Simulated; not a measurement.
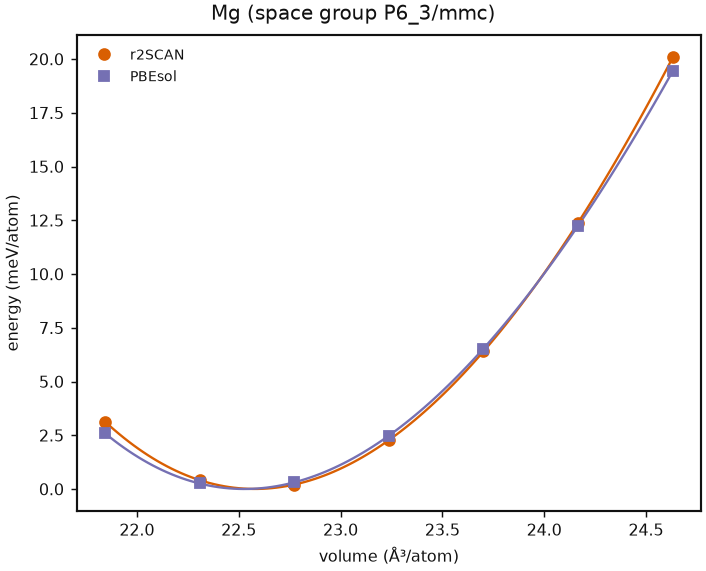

The figure shows the energy against volume, with one curve for each functional, for Mg (space group P6_3/mmc).

Computed with an electronic-structure code: plane-wave DFT, collinear spins; energies at scaled volumes of the given cell, shape and fractions fixed, counted from the fit's minimum, third-order Birch-Murnaghan fit. All runs: collinear spin.

k mesh 10×10×5.

Settings that differ: r2SCAN: density cutoff 2000 eV, wave cutoff 500 eV, occupations cold smearing, potentials built-in PAW, smearing width 0.05 eV; PBEsol: density cutoff 4570 eV, wave cutoff 1140 eV, occupations Gaussian, potentials unnamed-code-NC-or-PseudoDojo-by-element, smearing width 0.025 eV.

**Order the curves by fitted equilibrium volume, smallest first.**

PBEsol 22.527, r2SCAN 22.579 Å³/atom.

**Order the curves by fitted bulk modulus, smallest first.**

PBEsol 37.7, r2SCAN 39.7 GPa.

Limits of the calculation: the program warns: seeded moment not kept; the atomic fractions, and in a volume scan the shape, are frozen while scaling, which makes layered, chain and framework solids too stiff.

The computed values:

r2SCAN:
```tsv
volume (Å³/atom)	energy (meV/atom)
21.84	3.14
22.31	0.41
22.77	0.20
23.24	2.27
23.70	6.40
24.17	12.39
24.63	20.09
```

PBEsol:
```tsv
volume (Å³/atom)	energy (meV/atom)
21.84	2.60
22.31	0.26
22.77	0.31
23.24	2.48
23.70	6.53
24.17	12.25
24.63	19.44
```

Wall times with 2 atoms in the input: PBEsol equation of state, 76 s; r2SCAN equation of state, 1.7 min. They ran on 2 threads of Arm Neoverse V1. The times give a sense of scale, and aren't a controlled comparison. The hosts were shared with other jobs. The program was a development build.
